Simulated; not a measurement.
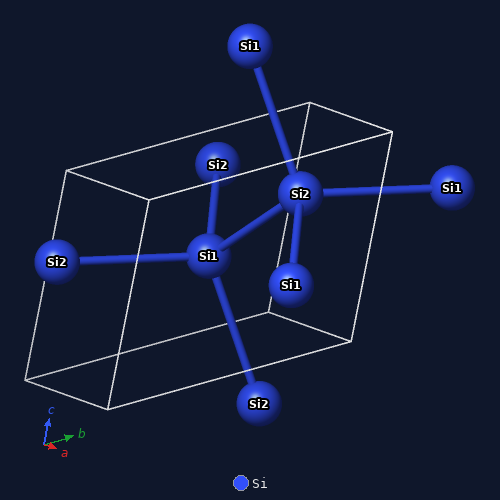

The system is Si (Fd-3m, No. 227; 2 atoms in the cell); the picture shows the reference structure. 
- The energy is mapped over two homogeneous strains (x, y and z along the cube axes).
- The first coordinate is: strain +e along x and -e along y; the second: strain +e along z and -e/2 along x and y.
- Nothing is relaxed (symmetry fixes all fractional coordinates).
- The grid has 9 × 9 points; 45 points were computed and 36 follow by symmetry.
- Points are written as (first, second).
- Energies: meV/atom, counted from the lowest grid point.
- The band gap closes in part of the range.
- All numbers below come from DFT PBE, scalar-relativistic, plane waves, PAW. Settings: cutoff 420 eV, k-mesh 8×8×8, gaussian smearing 0.05 eV, no spin polarisation.

Its coordinates:

```yaml
crystal:
  lattice:
    - [0.00000, 2.73476, 2.73476]
    - [2.73476, 0.00000, 2.73476]
    - [2.73476, 2.73476, 0.00000]
  atoms:
    - { symbol: Si, position: [0.50000, 0.50000, 0.50000] }
    - { symbol: Si, position: [0.75000, 0.75000, 0.75000] }
```

The input of one point:

```yaml
crystal:
  lattice:
    - [0.0, 2.7347606505, 2.7347606505]
    - [2.7347606505, 0.0, 2.7347606505]
    - [2.7347606505, 2.7347606505, 0.0]
  atoms:
    - { symbol: Si, position: [0.5, 0.5, 0.5] }
    - { symbol: Si, position: [0.75, 0.75, 0.75] }
basis:
  ecutwfc: 420
kpoints:
  mp_grid: { grid: [8, 8, 8] }
hamiltonian:
  xc: pbe
  pseudopotentials: { kind: paw, paw: { folder: soft_1 } }
scf:
  occupations: { method: gaussian, width: 0.05 }
output:
  forces: true
  stress: true
  eigenvalues: true
```

Range: strain +e along x and -e along y from −11.00 to 11.00 %; strain +e along z and -e/2 along x and y from −7.00 to 7.00 %.

**What landscape does the calculation give?**

The lowest grid point is at (0.00 %, 0.00 %). It is the only kind of minimum in the scanned range. The highest grid point, (−11.00 %, −7.00 %), lies 214 meV/atom above the lowest. Round the minimum the two coordinates are nearly uncoupled.

| second ↓, first → | −11.00 | −8.25 | −5.50 | −2.75 | 0.00 | 2.75 | 5.50 | 8.25 | 11.00 |
| --- | --- | --- | --- | --- | --- | --- | --- | --- | --- |
| 7.00 | 145 | 104 | 74 | 55 | 49 | 55 | 74 | 104 | 145 |
| 5.25 | 134 | 89 | 55 | 34 | 27 | 34 | 55 | 89 | 134 |
| 3.50 | 129 | 81 | 43 | 20 | 12 | 20 | 43 | 81 | 129 |
| 1.75 | 131 | 78 | 37 | 12 | 3 | 12 | 37 | 78 | 131 |
| 0.00 | 138 | 81 | 37 | 9 | 0 | 9 | 37 | 81 | 138 |
| −1.75 | 150 | 89 | 42 | 13 | 3 | 13 | 42 | 89 | 150 |
| −3.50 | 168 | 102 | 52 | 21 | 11 | 21 | 52 | 102 | 168 |
| −5.25 | 189 | 120 | 67 | 34 | 23 | 34 | 67 | 120 | 189 |
| −7.00 | 214 | 141 | 85 | 52 | 40 | 52 | 85 | 141 | 214 |

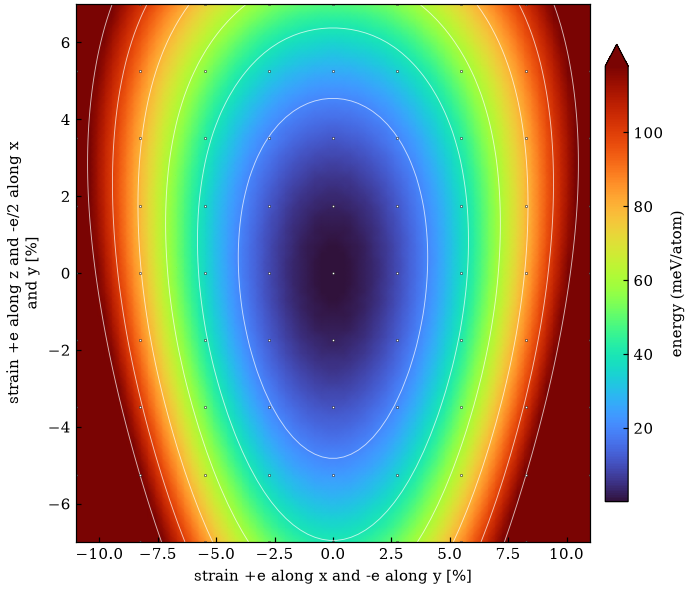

The picture shows a smooth colour map with a few white contour lines, dots at the grid points, one colour for all values above the top of the scale. Between grid points the surface is interpolated.

Each point was launched as `dft run input.yaml --threads 1 --pin off --max-ram 2048MiB --backend cpu --events-out ev --progress --plain --runs-dir out`. Time for the 45 points that were run: 33 s on 1 thread of AMD EPYC 9R45 96-Core Processor (Zen 5), on a shared host.
